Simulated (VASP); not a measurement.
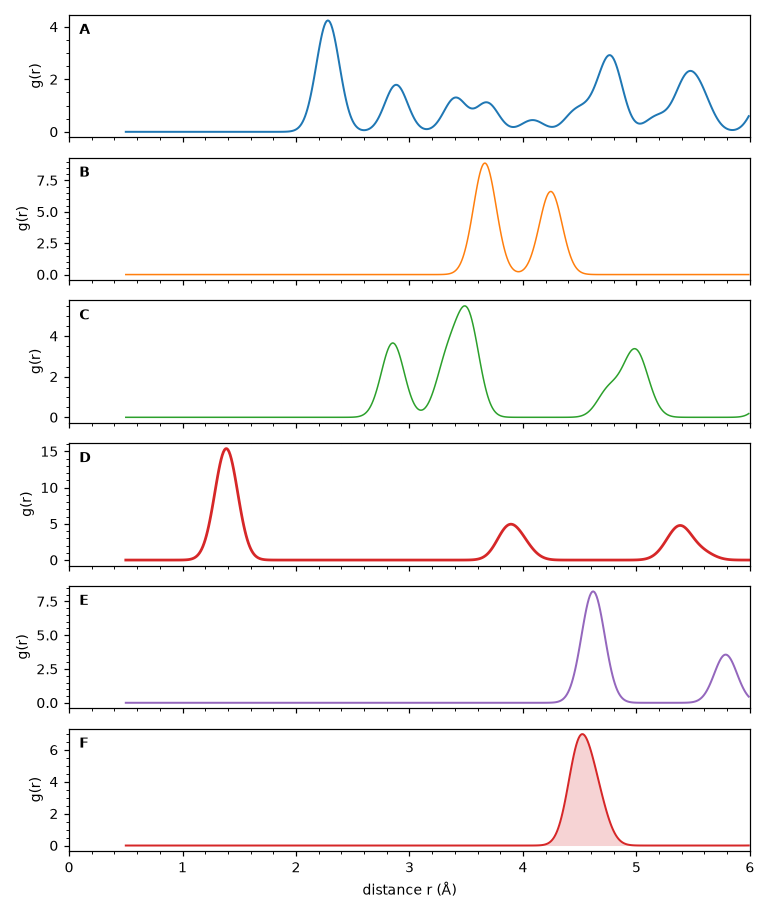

Element-resolved g(r), computed from the atomic positions of PH4I, each distance broadened by a Gaussian of σ = 0.10 Å. Structure used: a cell listed in the Materials Project, as set up for an electronic-structure calculation.

Space group P4/nmm:1 (No. 129). a = 6.359 Å, b = 6.359 Å, c = 4.653 Å, α = 90.00°, β = 90.00°, γ = 90.00°
```tsv
atom	site	symmetry	x	y	z
I	2c	4mm	0.0000	0.5000	0.6072
P	2a	-4m2	0.0000	0.0000	0.0000
H	8i	.m.	0.5000	0.3212	0.8235
```

**Assign each lettered curve to its atom pair.**

panel A is H–H (first distance 2.27–2.30 Å); panel B is I–P (first distance 3.67 Å); panel C is I–H (first distance 2.86 Å); panel D is P–H (first distance 1.40 Å); panel E is I–I (first distance 4.61 Å); panel F is P–P (first distance 4.50 Å).

**Tabulate the first and second shells, merging distances less than 0.12 Å apart and averaging over sites.**

```
pair  first shell (Å)  neighbours in it  second shell (Å)  neighbours in the second
 H–H        2.27–2.30         3 H per H              2.89                         2
 I–P             3.67         4 P per I              4.25                         4
 I–H             2.86         4 H per I              3.34                         4
 P–H             1.40         4 H per P              3.87                         8
 I–I        4.61–4.65         6 I per I              5.79                         4
 P–P             4.50         4 P per P              4.65                         2
```

Time and hardware: the PBE single point behind this (12 atoms in its input) took 2.1 min of wall time on one MPI rank of Intel Xeon Platinum 8488C (Sapphire Rapids). Launch command: `mpirun -np 1 vasp_std > vasp.out`. The host was shared with other jobs.
